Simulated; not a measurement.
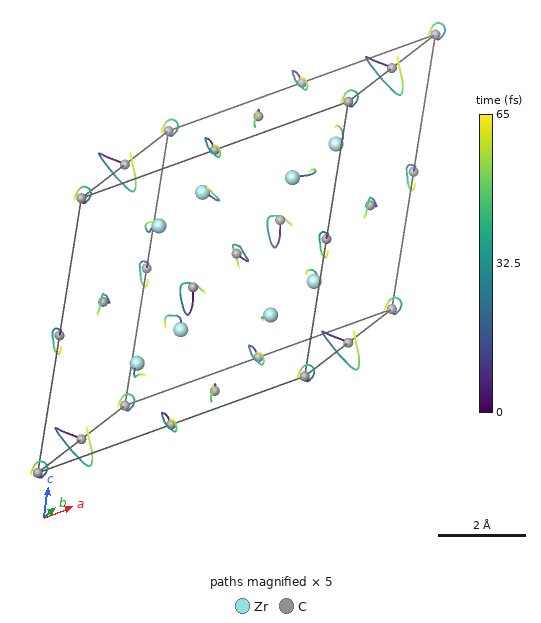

Molecular dynamics of a 16-atom cell of ZrC (set up in Fm-3m), 65 fs long. Lines trace each atom's path, coloured by time; spheres stand at the starting positions. The excursions are magnified 5 times. Seen slightly off an axis in the reduced simulation cell.

Method: DFT PBEsol, scalar-relativistic, plane waves, PAW. Settings: plane-wave cutoff 420 eV; k-point mesh 2 × 2 × 2; Fermi-Dirac smearing 0.05 eV; volume 1.01 times that of the reference cell; Langevin thermostat (NVT); set temperature 450 K; time step 1 fs; friction 0.005 per fs.

Question: How do the atoms move?

Answer: Root-mean-square distances from the starting positions over the second half, with the common drift of all atoms taken out: Zr 0.08 Å, C 0.07 Å. The run lasts only 65 fs, too short to tell vibration from diffusion.

Cost: the PBEsol dynamics run behind this (16 atoms in its input) took 2.9 min (wall time) on 4 threads of Arm Neoverse N1. The host was shared, and the program was a development build.
